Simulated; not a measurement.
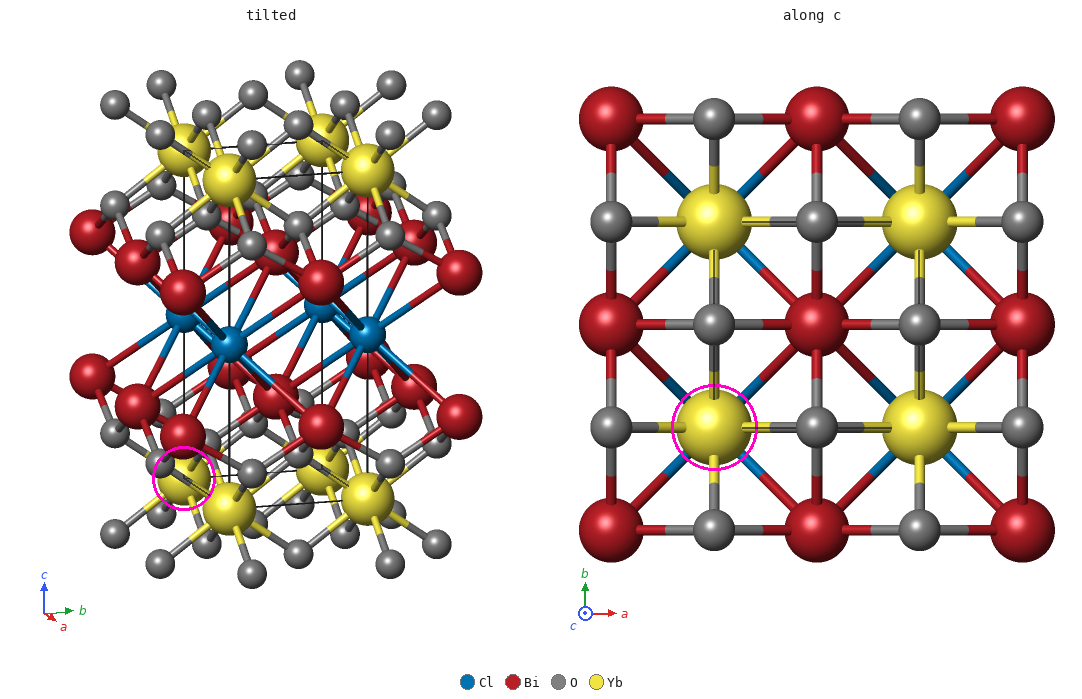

A ball-and-stick picture of a crystal structure, seen slightly off an axis and along the c axis. Thin lines show the conventional unit cell, with boundary atoms drawn in all their periodic places. Outside the box, the atoms bonded to those within are drawn.

Lattice: a = 3.83 Å, b = 3.83 Å, c = 8.87 Å, α = 90.00°, β = 90.00°, γ = 90.00°.

The composition is YbBi2ClO4.

### Identify the space group.

P4/mmm (No. 123), with Cl on 1b, Bi on 2h, O on 4i and Yb on 1a.

### What sits at the ringed site, and what is around it?

It is the only ytterbium atom in the cell, bonded to eight O in a cubic arrangement at about 2.3 Å.

### What is the coordination of Cl?

Eight Bi in a cubic arrangement at about 3.3 Å.

### Describe the connectivity.

The bonds build a three-dimensional framework.

The structure is a structure as deposited in the Crystallography Open Database, scaled to 100.3 % of the listed volume; no relaxation was done. The program was used for an electronic-structure calculation on it.

Cost: the run behind this (8 atoms in its input) needed 1.8 min on one thread (processor not recorded). The program was a development build.
